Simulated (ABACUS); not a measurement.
## Ga: geometry relaxation (part 2 of 2)

Ga (2 atoms in the cell); Kohn-Sham DFT of a periodic cell, PBE, PseudoDojo NC SR 0.4.1 PBE standard (ABACUS 3.10.1); cutoff 1102.06 eV, 7×6×5 k-mesh, fermi-dirac of 0.05 eV. The structure derives from a Materials Project entry. The run did not end well. It belongs to a series of runs on one base structure; here: strain_along_c = -0.03.

Geometry of the input (Å; fractional positions):
```
2.7699  0.0000  0.0252
0.0000  3.2816  0.0000
-1.3031  0.0000  3.8706
Ga 0.1346  0.7500  0.7702
Ga 0.8654  0.2500  0.2298
```

## What the program printed, continued
```
 Make real space PAO into reciprocal space.
       max mesh points in Pseudopotential = 701
     dq(describe PAO in reciprocal space) = 0.01
                                    max q = 1084

 number of pseudo atomic orbitals for Ga is 3
WARNING: norm of atomic wavefunction # 2 of atomic type Ga is 0.99965, renormalized
WARNING: norm of atomic wavefunction # 3 of atomic type Ga is 0.983935, renormalized

 -------------------------------------------
 SELF-CONSISTENT
 -------------------------------------------
                                 init_chg = atomic

 PW ALGORITHM --------------- ION=   1  ELEC=   1--------------------------------
 Notice: Threshold on eigenvalues was too large.
 hsover_error=0.26 > DRHO=0.0248957
 Origin diag ethr = 0.01
 New diag ethr = 9.57525e-05

 Density error is 0.0261175652842
                          Error Threshold = 9.57525268842e-05
----------------------------------------------------------
     Energy           Rydberg                 eV
----------------------------------------------------------
 E_KohnSham     -305.8767976276      -4161.6673337286
 E_Harris       -308.0449244973      -4191.1662131433
 E_Fermi        0.8811990281         11.9893278546
----------------------------------------------------------

 PW ALGORITHM --------------- ION=   1  ELEC=   2--------------------------------

 Density error is 0.00132524713728
                          Error Threshold = 0.00010045217417
----------------------------------------------------------
     Energy           Rydberg                 eV
----------------------------------------------------------
 E_KohnSham     -305.8823301530      -4161.7426075978
 E_Harris       -305.7697338007      -4160.2106556330
 E_Fermi        0.8722964355         11.8682018677
----------------------------------------------------------

 PW ALGORITHM --------------- ION=   1  ELEC=   3--------------------------------

 Density error is 0.00013082707964
                          Error Threshold = 5.09710437415e-06
----------------------------------------------------------
     Energy           Rydberg                 eV
----------------------------------------------------------
 E_KohnSham     -305.8824866943      -4161.7447374513
 E_Harris       -305.9303576911      -4162.3960557766
 E_Fermi        0.8718698576         11.8623979774
----------------------------------------------------------

 PW ALGORITHM --------------- ION=   1  ELEC=   4--------------------------------

 Density error is 1.79839380485e-05
                          Error Threshold = 5.0318107554e-07
----------------------------------------------------------
     Energy           Rydberg                 eV
----------------------------------------------------------
 E_KohnSham     -305.8825077570      -4161.7450240248
 E_Harris       -305.8945296594      -4161.9085903973
 E_Fermi        0.8713981130         11.8559795626
----------------------------------------------------------

 PW ALGORITHM --------------- ION=   1  ELEC=   5--------------------------------

 Density error is 1.05847292217e-06
                          Error Threshold = 6.91689924944e-08
----------------------------------------------------------
     Energy           Rydberg                 eV
----------------------------------------------------------
 E_KohnSham     -305.8825106939      -4161.7450639828
 E_Harris       -305.8866603805      -4161.8015233661
 E_Fermi        0.8714026136         11.8560407976
----------------------------------------------------------

 PW ALGORITHM --------------- ION=   1  ELEC=   6--------------------------------

 Density error is 2.78419213078e-07
                          Error Threshold = 4.07104970064e-09
----------------------------------------------------------
     Energy           Rydberg                 eV
----------------------------------------------------------
 E_KohnSham     -305.8825108964      -4161.7450667378
 E_Harris       -305.8778309132      -4161.6813922995
 E_Fermi        0.8714354403         11.8564874269
----------------------------------------------------------
```

## File opt.log
```
      Step          Energy          fmax
FIRE:    0    -4161.743651        0.113682
FIRE:    1    -4161.743902        0.100999
FIRE:    2    -4161.744297        0.077263
FIRE:    3    -4161.744670        0.046352
FIRE:    4    -4161.744873        0.021813
FIRE:    5    -4161.744867        0.038421
FIRE:    6    -4161.744873        0.037600
FIRE:    7    -4161.744887        0.035998
FIRE:    8    -4161.744905        0.033715
FIRE:    9    -4161.744927        0.030935
FIRE:   10    -4161.744950        0.027835
FIRE:   11    -4161.744974        0.024743
FIRE:   12    -4161.744997        0.022056
FIRE:   13    -4161.745021        0.020092
FIRE:   14    -4161.745044        0.019518
```

## Standard output
```
ABACUS v3.10.1

               Atomic-orbital Based Ab-initio Computation at UStc

%%%%%%%%%%%%%%%%%%%%%%%%%%%%%%%%%%%%%%%%%%%%%%%%%%%%%%%%%%%%%%%%%%%%%%%%%%%%%%%%%%%%%%%%%%%%%%%%%%%%%%%%%
 Warning: the number of valence electrons in pseudopotential > 3 for Ga: [Ar] 3d10 4s2 4p1
 Pseudopotentials with additional electrons can yield (more) accurate outcomes, but may be less efficient.
 If you're confident that your chosen pseudopotential is appropriate, you can safely ignore this warning.
%%%%%%%%%%%%%%%%%%%%%%%%%%%%%%%%%%%%%%%%%%%%%%%%%%%%%%%%%%%%%%%%%%%%%%%%%%%%%%%%%%%%%%%%%%%%%%%%%%%%%%%%%

 UNIFORM GRID DIM        : 30 * 36 * 45
 UNIFORM GRID DIM(BIG)   : 30 * 36 * 45
 ---------------------------------------------------------
 Self-consistent calculations for electrons
 ---------------------------------------------------------
 SPIN    KPOINTS         PROCESSORS  THREADS
 1       72              4           4
 ---------------------------------------------------------
 Use plane wave basis
 ---------------------------------------------------------
 ELEMENT NATOM       XC
 Ga      2
 ---------------------------------------------------------
 Initial plane wave basis and FFT box
 ---------------------------------------------------------
 -------------------------------------------
 SELF-CONSISTENT :
 -------------------------------------------
 START CHARGE      : atomic
 ITER       ETOT/eV          EDIFF/eV         DRHO
 DA1     -4.16166733e+03   0.00000000e+00   2.6118e-02
 DA2     -4.16174261e+03  -7.52738692e-02   1.3252e-03
 DA3     -4.16174474e+03  -2.12985351e-03   1.3083e-04
 DA4     -4.16174502e+03  -2.86573414e-04   1.7984e-05
 DA5     -4.16174506e+03  -3.99580492e-05   1.0585e-06
 DA6     -4.16174507e+03  -2.75499168e-06   2.7842e-07
```

## File warning.log
```
startmag_type = 2
                       charge from rho_at = 12.9667
                         charge should be = 13

 SETUP ATOMIC RHO FOR SPIN 1
                 Electron number from rho = 26
           total electron number from rho = 26
                                should be = 26
                 charge before normalized = 26
                  charge after normalized = 26
 scf  warning : Threshold on eigenvalues was too large.
```

## Trajectory as extended XYZ (Å, eV, eV/Å), 15 frames, from step=0 to step=14
```
2
Lattice="2.7699 0.0000 0.0252 0.0000 3.2816 0.0000 -1.3031 0.0000 3.8706" Properties=species:S:1:pos:R:3:forces:R:3 step=0 energy=-4161.74365 pressure_GPa=5.24
Ga   -0.6308    2.4612    2.9844    0.0280   0.0000  -0.1102
Ga    2.0976    0.8204    0.9114   -0.0280   0.0000   0.1102
2
Lattice="2.7699 0.0000 0.0252 0.0000 3.2816 0.0000 -1.3031 0.0000 3.8706" Properties=species:S:1:pos:R:3:forces:R:3 step=1 energy=-4161.74390 pressure_GPa=5.24
Ga   -0.6305    2.4612    2.9833    0.0272   0.0000  -0.0973
Ga    2.0973    0.8204    0.9125   -0.0272   0.0000   0.0973
2
Lattice="2.7699 0.0000 0.0252 0.0000 3.2816 0.0000 -1.3031 0.0000 3.8706" Properties=species:S:1:pos:R:3:forces:R:3 step=2 energy=-4161.74430 pressure_GPa=5.23
Ga   -0.6300    2.4612    2.9812    0.0257   0.0000  -0.0728
Ga    2.0968    0.8204    0.9146   -0.0257   0.0000   0.0728
2
Lattice="2.7699 0.0000 0.0252 0.0000 3.2816 0.0000 -1.3031 0.0000 3.8706" Properties=species:S:1:pos:R:3:forces:R:3 step=3 energy=-4161.74467 pressure_GPa=5.23
Ga   -0.6291    2.4612    2.9784    0.0238   0.0000  -0.0398
Ga    2.0959    0.8204    0.9174   -0.0238   0.0000   0.0398
2
Lattice="2.7699 0.0000 0.0252 0.0000 3.2816 0.0000 -1.3031 0.0000 3.8706" Properties=species:S:1:pos:R:3:forces:R:3 step=4 energy=-4161.74487 pressure_GPa=5.23
Ga   -0.6280    2.4612    2.9752    0.0217   0.0000  -0.0019
Ga    2.0948    0.8204    0.9205   -0.0217   0.0000   0.0019
2
Lattice="2.7699 0.0000 0.0252 0.0000 3.2816 0.0000 -1.3031 0.0000 3.8706" Properties=species:S:1:pos:R:3:forces:R:3 step=5 energy=-4161.74487 pressure_GPa=5.23
Ga   -0.6264    2.4612    2.9723    0.0197   0.0000   0.0330
Ga    2.0932    0.8204    0.9234   -0.0197   0.0000  -0.0330
2
Lattice="2.7699 0.0000 0.0252 0.0000 3.2816 0.0000 -1.3031 0.0000 3.8706" Properties=species:S:1:pos:R:3:forces:R:3 step=6 energy=-4161.74487 pressure_GPa=5.23
Ga   -0.6264    2.4612    2.9724    0.0197   0.0000   0.0320
Ga    2.0932    0.8204    0.9234   -0.0197   0.0000  -0.0320
2
Lattice="2.7699 0.0000 0.0252 0.0000 3.2816 0.0000 -1.3031 0.0000 3.8706" Properties=species:S:1:pos:R:3:forces:R:3 step=7 energy=-4161.74489 pressure_GPa=5.23
Ga   -0.6263    2.4612    2.9726    0.0197   0.0000   0.0301
Ga    2.0931    0.8204    0.9232   -0.0197   0.0000  -0.0301
2
Lattice="2.7699 0.0000 0.0252 0.0000 3.2816 0.0000 -1.3031 0.0000 3.8706" Properties=species:S:1:pos:R:3:forces:R:3 step=8 energy=-4161.74490 pressure_GPa=5.23
Ga   -0.6261    2.4612    2.9728    0.0197   0.0000   0.0274
Ga    2.0929    0.8204    0.9230   -0.0197   0.0000  -0.0274
2
Lattice="2.7699 0.0000 0.0252 0.0000 3.2816 0.0000 -1.3031 0.0000 3.8706" Properties=species:S:1:pos:R:3:forces:R:3 step=9 energy=-4161.74493 pressure_GPa=5.23
Ga   -0.6259    2.4612    2.9731    0.0197   0.0000   0.0238
Ga    2.0927    0.8204    0.9226   -0.0197   0.0000  -0.0238
2
Lattice="2.7699 0.0000 0.0252 0.0000 3.2816 0.0000 -1.3031 0.0000 3.8706" Properties=species:S:1:pos:R:3:forces:R:3 step=10 energy=-4161.74495 pressure_GPa=5.23
Ga   -0.6257    2.4612    2.9735    0.0197   0.0000   0.0196
Ga    2.0925    0.8204    0.9223   -0.0197   0.0000  -0.0196
2
Lattice="2.7699 0.0000 0.0252 0.0000 3.2816 0.0000 -1.3031 0.0000 3.8706" Properties=species:S:1:pos:R:3:forces:R:3 step=11 energy=-4161.74497 pressure_GPa=5.22
Ga   -0.6254    2.4612    2.9739    0.0197   0.0000   0.0149
Ga    2.0922    0.8204    0.9219   -0.0197   0.0000  -0.0149
2
Lattice="2.7699 0.0000 0.0252 0.0000 3.2816 0.0000 -1.3031 0.0000 3.8706" Properties=species:S:1:pos:R:3:forces:R:3 step=12 energy=-4161.74500 pressure_GPa=5.22
Ga   -0.6250    2.4612    2.9743    0.0197   0.0000   0.0099
Ga    2.0918    0.8204    0.9214   -0.0197   0.0000  -0.0099
2
Lattice="2.7699 0.0000 0.0252 0.0000 3.2816 0.0000 -1.3031 0.0000 3.8706" Properties=species:S:1:pos:R:3:forces:R:3 step=13 energy=-4161.74502 pressure_GPa=5.22
Ga   -0.6245    2.4612    2.9748    0.0196   0.0000   0.0044
Ga    2.0913    0.8204    0.9210   -0.0196   0.0000  -0.0044
2
Lattice="2.7699 0.0000 0.0252 0.0000 3.2816 0.0000 -1.3031 0.0000 3.8706" Properties=species:S:1:pos:R:3:forces:R:3 step=14 energy=-4161.74504 pressure_GPa=5.22
Ga   -0.6239    2.4612    2.9753    0.0195   0.0000  -0.0015
Ga    2.0907    0.8204    0.9204   -0.0195   0.0000   0.0015
```

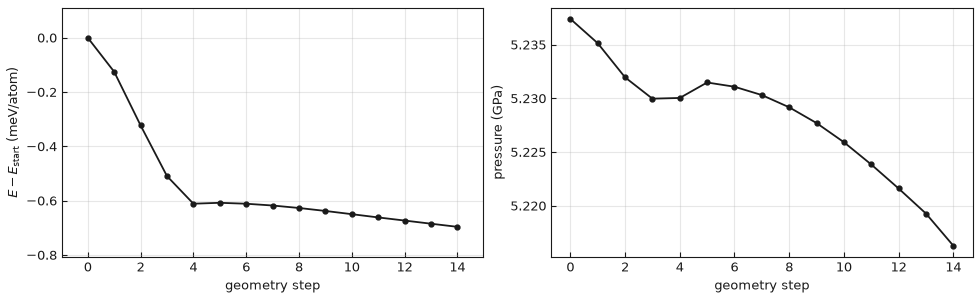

Progress of the relaxation, step by step (steps are counted from 0). The run was cut off at its time limit before it had confirmed the relaxation, so the last structure need not be the relaxed one. The largest moves, 0.011 Å, are those of Ga1 and Ga2. The lattice vectors keep their values. Among the contacts that change: Ga1–Ga2 2.764 → 2.783 Å. The space group stays P2_1/m (No. 11). The energy falls by 0.7 meV per atom in 14 geometry steps. Largest force component: 0.11 eV/Å at the start, 0.019 eV/Å at the end. The pressure goes from 5.24 to 5.22 GPa. (Atoms are counted from 1 in the order of the input.)

## Outcome

| quantity | value |
| --- | --- |
| outcome | stopped at the time limit |
| space group (tolerance 0.01 Å) | P2₁/m (11) |
| electrons treated | 26 |
| free energy | −4161.7451 eV |
| Fermi energy | 11.856 eV |
| gap on the k-point mesh | none (metallic) |
| final volume | 35.29 Å³ |
| final cell | a = 2.770 Å, b = 3.282 Å, c = 4.084 Å, α = 90.00°, β = 108.09°, γ = 90.00° |

## Diagnosis

The run was cut off by its time limit, so the output is incomplete. Further notes kept with the run: time limit reached.

Hardware: 4 MPI ranks of Intel Xeon Platinum 8259CL (Skylake/Cascade Lake). The host was shared with other jobs.
